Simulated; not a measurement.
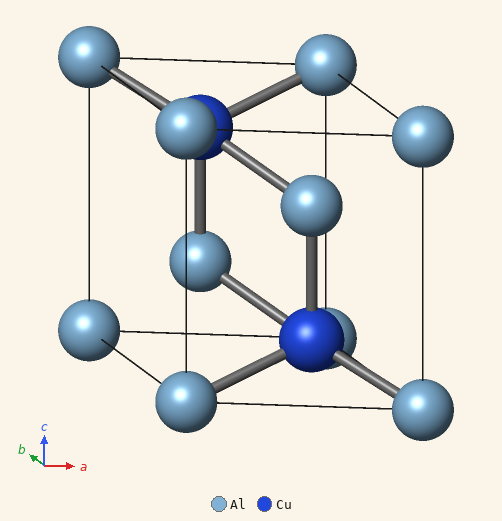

This ball-and-stick model is shown slightly off an axis. Thin lines show the conventional unit cell, with boundary atoms drawn in all their periodic places.

Cell constants: a = 4.102 Å, b = 4.102 Å, c = 4.990 Å, α = 90.00°, β = 90.00°, γ = 120.00°.

Find the formula by counting the atoms in the cell.

Answer. Al$_{3}$Cu$_{2}$. The cell holds 3 Al, 2 Cu, counting shared atoms by their share.

Space group?

Answer. P-3m1 (No. 164), with Al on 1a, Al on 2d and Cu on 2d.

How do the bonded atoms link up through the crystal?

Answer. The bonds build a three-dimensional framework.

Its origin is a structure listed in the Materials Project. Relaxation method: unnamed code, DFT r2SCAN, scalar-relativistic, plane waves, PAW.

Timing: the r2SCAN cell relaxation behind this (5 atoms in its input) needed 2.1 min (wall time) on one thread of Arm Neoverse V2, with a peak memory of 0.69 GiB. The host was shared, and the program was a development build.
